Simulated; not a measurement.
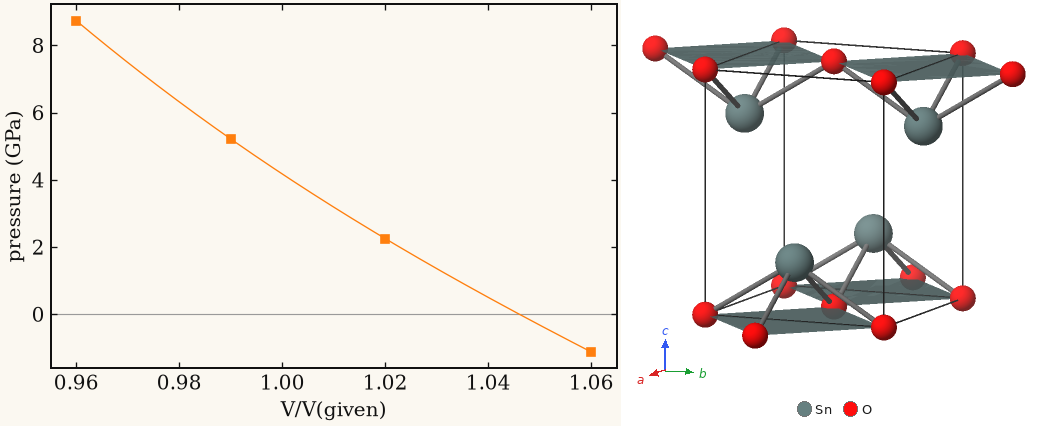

The picture above shows the pressure against V/V(given) for SnO, space group P4/nmm (No. 129). The conventional cell is drawn beside the plot.

Structure:
```xyz
4
Lattice="3.8020 0.0000 0.0000 0.0000 3.8020 0.0000 0.0000 0.0000 4.8360" Properties=species:S:1:pos:R:3 pbc="T T T"
Sn    0.0000    1.9010    1.1534
Sn    1.9010    0.0000    3.6826
O     0.0000    0.0000    0.0000
O     1.9010    1.9010    0.0000
```

How it was computed, with an electronic-structure code: periodic Kohn-Sham DFT of a crystal at fixed atoms, scaled to the stated factor times the given cell; pressure positive in compression. Level: PBE.

```
       setting            value
        method  frozen-core PAW
    relativity           scalar
        k mesh            8×8×6
   occupations      Fermi–Dirac
smearing width          0.01 eV
   wave cutoff           420 eV
       PAW set           soft_2
```

V(given) is 17.48 Å³/atom.

Q: What does the pressure do across the range?

A: It falls from 8.735 GPa at V/V(given) 0.96 to −1.123 GPa at 1.06, and changes sign near 1.05.

Keep in mind: field gradient without spin-orbit coupling on heavy atoms; no gap: field gradients move with the k mesh; small gap, it may come from the mesh; the atomic fractions, and in a volume scan the shape, are frozen while scaling, which makes layered, chain and framework solids too stiff.

The computed values:

```json
{"V/V(given)": "0.96", "pressure (GPa)": "8.735"}
{"V/V(given)": "0.99", "pressure (GPa)": "5.215"}
{"V/V(given)": "1.02", "pressure (GPa)": "2.250"}
{"V/V(given)": "1.06", "pressure (GPa)": "-1.123"}
```

Time and hardware: 4 timed runs behind this (inputs of 4 atoms) needed 5.7 to 7 s of wall time each, on one thread of Intel Xeon Platinum 8488C (Sapphire Rapids). Launch command: `dft run input.yaml --threads 1 --pin off --max-ram 4096MiB --backend cpu --events-out ev --progress --plain --runs-dir out`. The hosts were shared, and the program was a development build.
